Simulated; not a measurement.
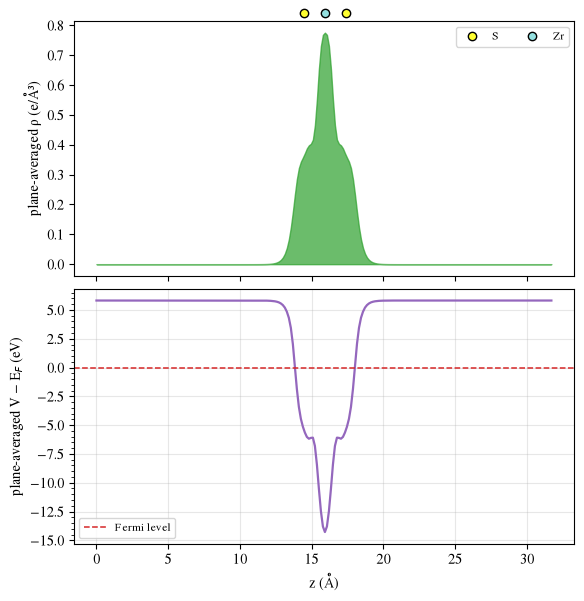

ZrS2 (slab). Plane average of the electrostatic potential energy of an electron and of the valence pseudo-density across the slab. Circles mark the heights of the atoms.

Changed on purpose from its base cell (strain along y -0.020, atoms relaxed).

All numbers below come from an electronic-structure code, DFT PBE+D3(BJ), scalar-relativistic, plane waves, PAW.

Q: How far above the Fermi level of the calculation is the vacuum level?

A: 5.8 eV. The slab has a gap, so where the Fermi level lies in it, or at its edge, is a convention, and this isn't a work function in the metallic sense.

Q: What are the slab's thickness and the vacuum gap?

A: The outermost nuclei are 3.0 Å apart, in 3 atomic planes; the rest of the cell's height, 28.9 Å, is vacuum.

The PBE+D3(BJ) relaxation behind this (3 atoms in its input) needed 73 s of wall time on one thread of Arm Neoverse V1, with a peak memory of 0.6 GiB. The host was shared with other jobs. The program was a development build.
